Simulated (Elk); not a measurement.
# Single-point calculation, with input and output: SiO2

- system: SiO2 (I-42d, 6 atoms in the cell)
- method: DFT, PBE, all-electron APW+lo, Dirac cores, scalar-relativistic bands with second-variational spin-orbit coupling (Elk 11.2.3 (patched build))

The structure derives from an entry of the Crystallography Open Database. The run did not end well. It belongs to a series of runs on one base structure; here: spin-orbit coupling on.

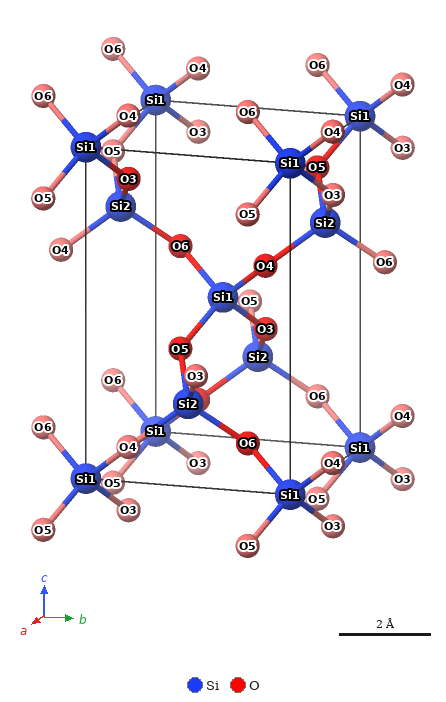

The input geometry (ball-and-stick view of the cell 2 times as large as that of the calculation, set on its symmetry axes, seen slightly off an axis; neighbours outside the cell are drawn fainter; atoms are numbered from 1 in the order of the input). An atom can appear more than once, as a periodic image.

## Input file (elk.in)
```
tasks
  0
  110
  115
  21

xctype
  20

rgkmax
  7.5

gmaxvr
  14.0

lmaxapw
  10

lmaxo
  7

lmaxi
  3

nrmtscf
  2.0

nempty
  10

epspot
  1e-06

epsengy
  1e-05

maxscl
  120

hmaxvr
  6.0

lradstp
  4

swidth
  0.001

tforce
  .true.

spinorb
  .true.

sppath
  './'

avec
  -4.48630430617 4.48630430617 7.07513461060
  4.48630430617 -4.48630430617 7.07513461060
  4.48630430617 4.48630430617 -7.07513461060

atoms
  2
  'Si.in'
  2
  0.000000000000 0.000000000000 0.000000000000   0.000 0.000 0.000
  0.750000000000 0.250000000000 0.500000000000   0.000 0.000 0.000
  'O.in'
  4
  0.998380000000 0.625000000000 0.873380000000   0.000 0.000 0.000
  0.375000000000 0.248380000000 0.373380000000   0.000 0.000 0.000
  0.751620000000 0.125000000000 0.126620000000   0.000 0.000 0.000
  0.875000000000 0.001620000000 0.626620000000   0.000 0.000 0.000

ngridk
  6 6 6

plot1d
  9 30
  0.0000000000 0.0000000000 0.0000000000
  -0.0000000000 0.0000000000 0.5000000000
  0.2500000000 0.2500000000 0.2500000000
  0.0000000000 0.5000000000 -0.0000000000
  0.0000000000 0.0000000000 0.0000000000
  0.5000000000 0.5000000000 -0.5000000000
  0.3505189750 0.6494810250 -0.3505189750
  -0.3505189750 0.3505189750 0.3505189750
  0.0000000000 0.0000000000 0.0000000000
```

## Species file Si.in
```
 'Si'                                       : spsymb
 'silicon'                                  : spname
  -14.0000                                  : spzn
   51196.73458                              : spmass
  0.534522E-06    1.5300    46.0261    400    : rminsp, rmt, rmaxsp, nrmt
   7                                        : nstsp
   1   0   1   2.00000  T                   : nsp, lsp, ksp, occsp, spcore
   2   0   1   2.00000  T
   2   1   1   2.00000  T
   2   1   2   4.00000  T
   3   0   1   2.00000  F
   3   1   1   1.00000  F
   3   1   2   1.00000  F
   1                                        : apword
    0.1500   0  F                           : apwe0, apwdm, apwve
   0                                        : nlx
  3    : nlorb
   0   2                                    : lorbl, lorbord
    0.1500   0  F                           : lorbe0, lorbdm, lorbve
    0.1500   1  F
   1   2                                    : lorbl, lorbord
    0.1500   0  F                           : lorbe0, lorbdm, lorbve
    0.1500   1  F
   2   2
    0.3000   0  F
    0.3000   1  F
```

## Species file O.in
```
 'O'                                        : spsymb
 'oxygen'                                   : spname
  -8.00000                                  : spzn
   29165.12205                              : spmass
  0.707107E-06    1.2500    30.4661    300    : rminsp, rmt, rmaxsp, nrmt
   4                                        : nstsp
   1   0   1   2.00000  T                   : nsp, lsp, ksp, occsp, spcore
   2   0   1   2.00000  F
   2   1   1   2.00000  F
   2   1   2   2.00000  F
   1                                        : apword
    0.1500   0  F                           : apwe0, apwdm, apwve
   0                                        : nlx
   3                                        : nlorb
   0   2                                    : lorbl, lorbord
    0.1500   0  F                           : lorbe0, lorbdm, lorbve
    0.1500   1  F
   1   2                                    : lorbl, lorbord
    0.1500   0  F                           : lorbe0, lorbdm, lorbve
    0.1500   1  F
   0   2                                    : lorbl, lorbord
    0.1500   0  F                           : lorbe0, lorbdm, lorbve
   -0.8727   0  T
```

Run on 2 threads of Arm Neoverse V1, 24 GiB of memory available, shared host.

Launch command:
```bash
OMP_NUM_THREADS=2 elk
```

## INFO.OUT (set-up, first and last loops)
```
┌─────────────────────────┐
│ Elk code version 11.2.3 │
└─────────────────────────┘

All units are atomic (Hartree, Bohr, etc.)

┌─────────────────────────────────────────────────┐
│ Ground-state run starting from atomic densities │
└─────────────────────────────────────────────────┘

Lattice vectors :
  -4.486304306       4.486304306       7.075134611
   4.486304306      -4.486304306       7.075134611
   4.486304306       4.486304306      -7.075134611

Reciprocal lattice vectors :
 -0.7572194130E-17  0.7002629423      0.4440329162
  0.7002629423     -0.7572194130E-17  0.4440329162
  0.7002629423      0.7002629423      0.1521861538E-16

Unit cell volume      :    569.6028523
Brillouin zone volume :   0.4354792334

Muffin-tin inner radius fraction :   0.1000000000E-01

Nuclei treated as point charges

Species : 1 (Si)
 parameters loaded from : Si.in
 name : silicon
 nuclear charge    :   -14.00000000
 electronic charge :    14.00000000
 atomic mass :    51196.73458
 muffin-tin radius :    1.530000000
 number of radial points in muffin-tin :    797
 inner part over the whole radius :   0.9918460039E-02
 number on inner part of muffin-tin    :    561
 approximate nuclear radius :   0.5963282101E-04
 number of mesh points to nuclear radius :    278
 atomic positions (lattice), magnetic fields (Cartesian) :
  1 :   0.00000000  0.00000000  0.00000000    0.00000000  0.00000000  0.00000000
  2 :   0.75000000  0.25000000  0.50000000    0.00000000  0.00000000  0.00000000

Species : 2 (O)
 parameters loaded from : O.in
 name : oxygen
 nuclear charge    :   -8.000000000
 electronic charge :    8.000000000
 atomic mass :    29165.12205
 muffin-tin radius :    1.250000000
 number of radial points in muffin-tin :    597
 inner part over the whole radius :   0.9513260045E-02
 number on inner part of muffin-tin    :    413
 approximate nuclear radius :   0.5115538663E-04
 number of mesh points to nuclear radius :    198
 atomic positions (lattice), magnetic fields (Cartesian) :
  1 :   0.99838000  0.62500000  0.87338000    0.00000000  0.00000000  0.00000000
  2 :   0.37500000  0.24838000  0.37338000    0.00000000  0.00000000  0.00000000
  3 :   0.75162000  0.12500000  0.12662000    0.00000000  0.00000000  0.00000000
  4 :   0.87500000  0.00162000  0.62662000    0.00000000  0.00000000  0.00000000

Total number of atoms per unit cell :    6
Total muffin-tin volume :    62.72987279
 ratio of muffin-tin to unit cell volume :   0.1101291409

Spin treatment :
 spin-polarised
 spin-orbit coupling
 global magnetic field (Cartesian) :    0.000000000       0.000000000       0.000000000
 non-collinear magnetisation

Number of Bravais lattice symmetries :   16
Number of crystal symmetries         :    8
Crystal has no inversion symmetry
Complex Hermitian eigensolver will be used

k-point grid :      6     6     6
k-point offset :    0.000000000       0.000000000       0.000000000
k-point set is reduced with full crystal symmetry group
Total number of k-points :       41

Muffin-tin radius times maximum |G+k| :    7.500000000
 using average radius
Maximum |G+k| for APW functions       :    5.583126551
Maximum (1/2)|G+k|²                   :    15.58565104
Maximum |G| for potential and density :    14.00000000
Constant for pseudocharge density :    5
 order of it for each species :   12  12
 order of it for pair densities of each species (exact exchange by exxq0 0: 13) :   12   9
Radial integration step length :    4

G-vector grid sizes :     45    45    45
Number of G-vectors :    26371

Maximum angular momentum used for
 APW functions            :   10
 outer part of muffin-tin :    7
 inner part of muffin-tin :    3

Total nuclear charge    :   -60.00000000
Total core charge       :    28.00000000
Total valence charge    :    32.00000000
Total excess charge     :    0.000000000
Total electronic charge :    60.00000000

Effective Wigner radius, rₛ :    1.313542408

Number of empty states         :     60
Total number of valence states :    154
Total number of core states    :     28

Third-order local-orbitals added for an l without core states : T
Total number of local-orbitals :     60

Exchange-correlation functional :     20     0     0
 Perdew-Burke-Ernzerhof, Phys. Rev. Lett. 77, 3865 (1996)
 gradient requirement :    1
 generalised gradient approximation (GGA)

Smearing type :    3
 Fermi-Dirac
Smearing width :   0.1000000000E-02
Effective electronic temperature (K) :    315.7750248

Mixing type :    3
 Broyden mixing, J. Phys. A: Math. Gen. 17, L317 (1984)

Kohn-Sham potential initialised from atomic data

┌──────────────────────────────┐
│ Self-consistent loop started │
└──────────────────────────────┘

┌─────────────────┐
│ Loop number : 1 │
└─────────────────┘

Energies :
 Fermi                       :    -0.12395441931305
 sum of occupied eigenvalues :     -481.37243037373
 electron kinetic            :      886.96714510919
 core electron kinetic       :      803.82518479025
 Coulomb                     :     -1692.6762075519
 Coulomb potential           :     -1257.5871870590
 nuclear-nuclear             :     -135.46073373997
 electron-nuclear            :     -1859.8135824570
 Hartree                     :      302.59810864514
 Madelung                    :     -1063.8826140224
 xc potential                :     -110.75238842390
 xc effective B-field        :    -0.38016627908431E-13
 external B-field            :      0.0000000000000
 exchange                    :     -75.096003558459
 correlation                 :     -2.1981879489880
 electron entropic           :    -0.23791468289841E-11
 total energy                :     -883.00325395014
 (external B-field energy excluded from total)

Density of states at Fermi energy :   0.1003864510E-06
 (states/Hartree/unit cell)

Estimated indirect band gap :   0.3038598584
 from k-point 1 to k-point 1
Estimated direct band gap   :   0.3038598584
 at k-point 1

Charges :
 core                        :    28.00000000
 valence                     :    32.00000000
 interstitial                :    13.03341625
 muffin-tins (core leakage)
  species : 1 (Si)
   atom 1                    :    10.64454175     (  0.4173711592E-01)
   atom 2                    :    10.64454175     (  0.4173711592E-01)
  species : 2 (O)
   atom 1                    :    6.419375061     (  0.7261572693E-05)
   atom 2                    :    6.419375061     (  0.7261572693E-05)
   atom 3                    :    6.419375061     (  0.7261572693E-05)
   atom 4                    :    6.419375061     (  0.7261572693E-05)
 total in muffin-tins        :    46.96658375
 total calculated charge     :    59.91622262
 total charge                :    60.00000000
 error                       :   0.8377738221E-01

Moments :
 interstitial                :   0.6846295345E-21 -0.2389083231E-21  0.4114290831E-21
 muffin-tins
  species : 1 (Si)
   atom 1                    :  -0.8212190056E-23  0.1667853248E-22  0.1712627763E-07
   atom 2                    :   0.8644785984E-23  0.1624593655E-22 -0.1712627763E-07
  species : 2 (O)
   atom 1                    :   0.6873779731E-23  0.1306449635E-07 -0.1534203639E-22
   atom 2                    :  -0.1306449635E-07  0.7294740128E-23 -0.1494671904E-22
   atom 3                    :  -0.6452819334E-23 -0.1306449635E-07 -0.1494671904E-22
   atom 4                    :   0.1306449635E-07 -0.7294740128E-23 -0.1573735374E-22
 total in muffin-tins        :    0.000000000      0.3240992927E-22 -0.6097282820E-22
 total moment                :   0.6846295345E-21 -0.2064983938E-21  0.3504562549E-21

┌─────────────────┐
│ Loop number : 2 │
└─────────────────┘

Energies :
 Fermi                       :    -0.12113813528503
 sum of occupied eigenvalues :     -481.25863156573
 electron kinetic            :      886.77362845589
 core electron kinetic       :      803.79948343811
 Coulomb                     :     -1692.5649798950
 Coulomb potential           :     -1257.6099638874
 nuclear-nuclear             :     -135.46073373997
 electron-nuclear            :     -1859.5673367047
 Hartree                     :      302.46309054967
 Madelung                    :     -1063.7599979513
 xc potential                :     -110.42229613426
 xc effective B-field        :    -0.38496279990233E-13
 external B-field            :      0.0000000000000
 exchange                    :     -75.073209650899
 correlation                 :     -2.1982817469963
 electron entropic           :    -0.23780359160441E-11
 total energy                :     -883.06284283698
 (external B-field energy excluded from total)

Density of states at Fermi energy :   0.1003720718E-06
 (states/Hartree/unit cell)

Estimated indirect band gap :   0.3021233281
 from k-point 1 to k-point 1
Estimated direct band gap   :   0.3021233281
 at k-point 1

Charges :
 core                        :    28.00000000
 valence                     :    32.00000000
 interstitial                :    13.06172574
 muffin-tins (core leakage)
  species : 1 (Si)
   atom 1                    :    10.64750547     (  0.4169331753E-01)
   atom 2                    :    10.64750547     (  0.4169331753E-01)
  species : 2 (O)
   atom 1                    :    6.410815829     (  0.7268040822E-05)
   atom 2                    :    6.410815829     (  0.7268040822E-05)
   atom 3                    :    6.410815829     (  0.7268040822E-05)
   atom 4                    :    6.410815829     (  0.7268040822E-05)
 total in muffin-tins        :    46.93827426
 total calculated charge     :    59.91631123
 total charge                :    60.00000000
 error                       :   0.8368876678E-01

Moments :
 interstitial                :   0.7206624094E-21  0.1693924583E-21 -0.2954867768E-21
 muffin-tins
  species : 1 (Si)
   atom 1                    :  -0.3620730971E-23 -0.6623314981E-22  0.1700579859E-07
   atom 2                    :   0.4050283695E-23 -0.6666270253E-22 -0.1700579859E-07
  species : 2 (O)
   atom 1                    :   0.4620252473E-22  0.1278295937E-07 -0.1085635112E-22
   atom 2                    :  -0.1278295937E-07  0.4661441353E-22 -0.1046955277E-22
   atom 3                    :  -0.4579063594E-22 -0.1278295937E-07 -0.1046955277E-22
   atom 4                    :   0.1278295937E-07 -0.4661441353E-22 -0.1124314947E-22
 total in muffin-tins        :    0.000000000     -0.1442217258E-21 -0.4303860612E-22
 total moment                :   0.7206624094E-21  0.2517073250E-22 -0.3385253830E-21

RMS change in Kohn-Sham potential (target) :   0.8593947506     (  0.1000000000E-05)
Absolute change in total energy (target)   :   0.5958888684E-01 (  0.1000000000E-04)

[... loops left out ...]

┌──────────────────┐
│ Loop number : 12 │
└──────────────────┘

Energies :
 Fermi                       :     0.35414053907736E-01
 sum of occupied eigenvalues :     -474.43479736398
 electron kinetic            :      882.65183172695
 core electron kinetic       :      803.97929595262
 Coulomb                     :     -1687.7721767910
 Coulomb potential           :     -1258.6826791052
 nuclear-nuclear             :     -135.46073373997
 electron-nuclear            :     -1848.8631409844
 Hartree                     :      296.55169793343
 Madelung                    :     -1058.4308372384
 xc potential                :     -98.403949985732
 xc effective B-field        :    -0.53091148191299E-13
 external B-field            :      0.0000000000000
 exchange                    :     -74.090189002040
 correlation                 :     -2.2042054035341
 electron entropic           :    -0.23549293756140E-11
 total energy                :     -881.41473946959
 (external B-field energy excluded from total)

Density of states at Fermi energy :   0.1003619759E-06
 (states/Hartree/unit cell)

Estimated indirect band gap :   0.2223090192
 from k-point 1 to k-point 1
Estimated direct band gap   :   0.2223090192
 at k-point 1

Charges :
 core                        :    28.00000000
 valence                     :    32.00000000
 interstitial                :    14.29877846
 muffin-tins (core leakage)
  species : 1 (Si)
   atom 1                    :    10.78097437     (  0.3927577537E-01)
   atom 2                    :    10.78097437     (  0.3927577537E-01)
  species : 2 (O)
   atom 1                    :    6.034818198     (  0.7417467052E-05)
   atom 2                    :    6.034818198     (  0.7417467052E-05)
   atom 3                    :    6.034818198     (  0.7417467052E-05)
   atom 4                    :    6.034818198     (  0.7417467052E-05)
 total in muffin-tins        :    45.70122154
 total calculated charge     :    59.92124948
 total charge                :    60.00000000
 error                       :   0.7875051839E-01

Moments :
 interstitial                :   0.1041462258E-20 -0.3404075989E-21 -0.1013927768E-21
 muffin-tins
  species : 1 (Si)
   atom 1                    :  -0.8214281675E-22 -0.2359808340E-22  0.1088653890E-07
   atom 2                    :   0.8241780192E-22 -0.2387306857E-22 -0.1088653890E-07
  species : 2 (O)
   atom 1                    :   0.8934937015E-23  0.8251592122E-08  0.4822024861E-22
   atom 2                    :  -0.8251592122E-08  0.9200817413E-23  0.4846993275E-22
   atom 3                    :  -0.8669056617E-23 -0.8251592122E-08  0.4846993275E-22
   atom 4                    :   0.8251592122E-08 -0.9200817413E-23  0.4797056447E-22
 total in muffin-tins        :   0.1654361225E-23 -0.5055984804E-22  0.1931306786E-21
 total moment                :   0.1043116619E-20 -0.3909674469E-21  0.9173790173E-22

RMS change in Kohn-Sham potential (target) :   0.8619991824E-05 (  0.1000000000E-05)
Absolute change in total energy (target)   :   0.9105610570E-04 (  0.1000000000E-04)

┌──────────────────┐
│ Loop number : 13 │
└──────────────────┘
```

## File EVALCORE.OUT
```
Species :    1 (Si), atom :    1
 n =  1, l =  0, k =  1 :   -65.33904208
 n =  2, l =  0, k =  1 :   -4.836559136
 n =  2, l =  1, k =  1 :   -3.237467345
 n =  2, l =  1, k =  2 :   -3.213702359

Species :    1 (Si), atom :    2
 n =  1, l =  0, k =  1 :   -65.33904208
 n =  2, l =  0, k =  1 :   -4.836559136
 n =  2, l =  1, k =  1 :   -3.237467345
 n =  2, l =  1, k =  2 :   -3.213702359

Species :    2 (O), atom :    1
 n =  1, l =  0, k =  1 :   -18.48036819

Species :    2 (O), atom :    2
 n =  1, l =  0, k =  1 :   -18.48036819

Species :    2 (O), atom :    3
 n =  1, l =  0, k =  1 :   -18.48036819

Species :    2 (O), atom :    4
 n =  1, l =  0, k =  1 :   -18.48036819
```

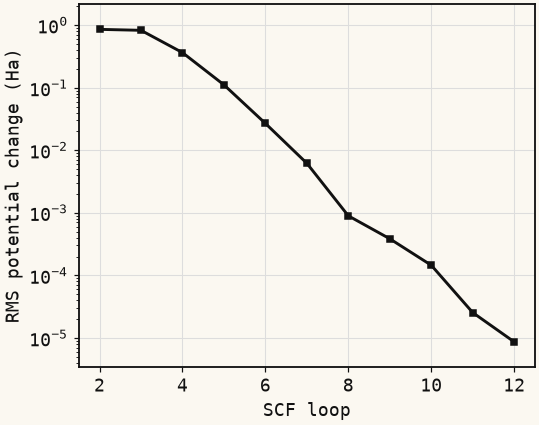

Convergence of the self-consistent field: RMS potential change against the SCF loop. The run ended after 12 loops.

## Outcome

```json
{"quantity": "outcome", "value": "stopped at the time limit"}
{"quantity": "space group (tolerance 0.01 Å)", "value": "I-42d (122)"}
{"quantity": "wall time", "value": "31 min (CPU time 61 min)"}
{"quantity": "peak memory", "value": "0.5 GiB"}
```

## Diagnosis

The run was cut off by its time limit, so the output is incomplete.
